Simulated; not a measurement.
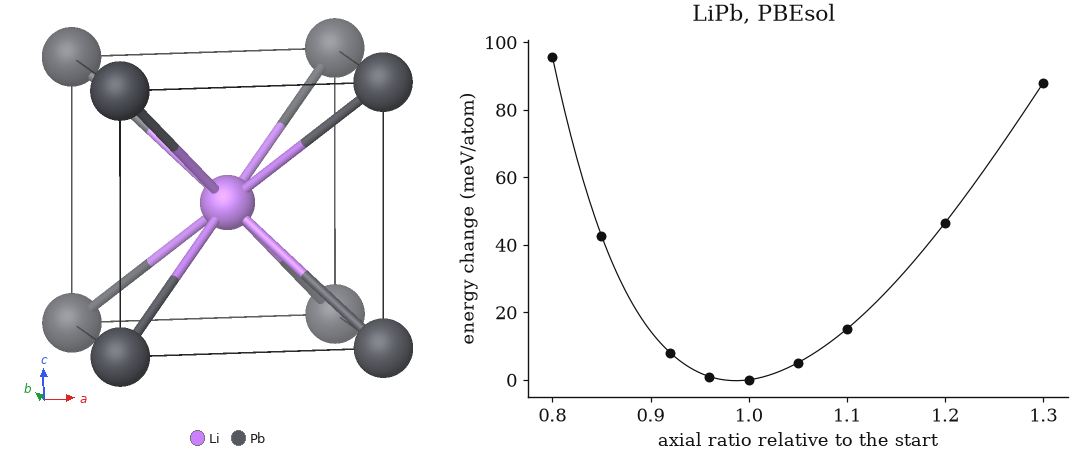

The picture above shows the energy change against relative axial ratio for LiPb, space group R-3m (No. 166). The cell is drawn beside the plot.

The given structure:
```
CELL_PARAMETERS angstrom
2.49350 1.43962 2.06267
-2.49350 1.43962 2.06267
0.00000 -2.87925 2.06267
ATOMIC_POSITIONS crystal
Li 0.50000 0.50000 0.50000
Pb 0.00000 0.00000 0.00000
```

How it was computed, with an electronic-structure code: deformation of a crystal at fixed volume, lengths along the axis scaled against those across it, fractional coordinates fixed, by plane-wave density functional theory with PAW datasets, free energies less that of the undisturbed cell, pressure positive in compression; scalar-relativistic. Level: PBEsol, no spin polarisation.

```tsv
setting	value
wave cutoff	420 eV
k mesh	15×15×15
occupations	Gaussian
smearing width	0.15 eV
k shift	(0, 0, 0) (mesh steps)
start	as given
path	axial
axis direction	(0, 0, 1) (Cartesian unit vector)
```

From this curve and the settings, what does the calculation give for the pressure at the same points?

The pressure goes from 0.375 GPa at relative axial ratio 0.80 to −0.194 GPa at 1.30, not monotonically, with a low of −0.888 GPa at 1.00, and changes sign near 0.83.

```json
{"axial ratio relative to the start": "0.80", "pressure (GPa)": "0.375"}
{"axial ratio relative to the start": "0.85", "pressure (GPa)": "-0.298"}
{"axial ratio relative to the start": "0.92", "pressure (GPa)": "-0.766"}
{"axial ratio relative to the start": "0.96", "pressure (GPa)": "-0.873"}
{"axial ratio relative to the start": "1.00", "pressure (GPa)": "-0.888"}
{"axial ratio relative to the start": "1.05", "pressure (GPa)": "-0.818"}
{"axial ratio relative to the start": "1.10", "pressure (GPa)": "-0.712"}
{"axial ratio relative to the start": "1.20", "pressure (GPa)": "-0.480"}
{"axial ratio relative to the start": "1.30", "pressure (GPa)": "-0.194"}
```

Caveats: reference crystal is not relaxed; the atomic fractions, and in a volume scan the shape, are frozen while scaling, which makes layered, chain and framework solids too stiff.

Cost: 8 of the runs behind this (PBEsol single point; inputs of 2 atoms) took 17 to 24 s of wall time each (median 19 s), on one thread of Arm Neoverse V1. Launch command: `dft run input.yaml --threads 1 --pin off --max-ram 2560MiB --backend cpu --events-out ev --progress --plain --runs-dir out`. The hosts were shared, and the program was a development build.
